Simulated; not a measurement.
Convergence test: the plane-wave cutoff (density cutoff scaled with it) is varied and all else is held.
System: SnSe (Fm-3m, 2 atoms in the cell).
Method: DFT, PBE, PAW with the program's default frozen-core files, scalar-relativistic; 7×7×7 k-mesh, Fermi–Dirac smearing of 0.01 eV.
ΔE is the free energy less its value at the largest setting, 800 eV.
Dashed lines or grey bands mark the tolerance: 1 meV/atom.
Values: 250 eV, 300 eV, 350 eV, 500 eV and 800 eV.

> How do the results converge (to 1 meV/atom)?

The free energy is within 1 meV/atom of the largest setting's value from 500 eV on. It is off by 450 meV/atom at 250 eV, 31 meV/atom at 300 eV and 2.2 meV/atom at 350 eV (always above it). The smaller bases give higher energies, which fall towards the limit as the basis grows.

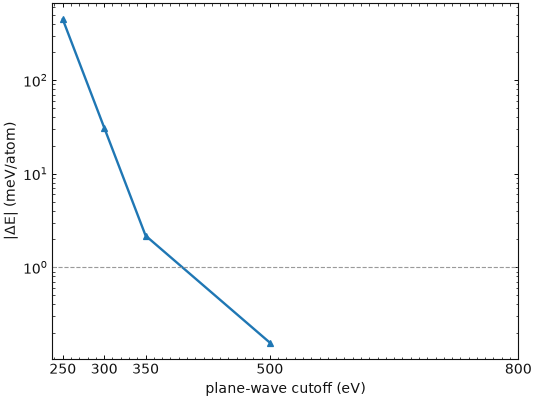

Timing: 5 timed runs behind this (inputs of 2 atoms) needed 2.3 to 4.3 s of wall time each (median 2.6 s), on one thread (processor not recorded). The program was a development build.
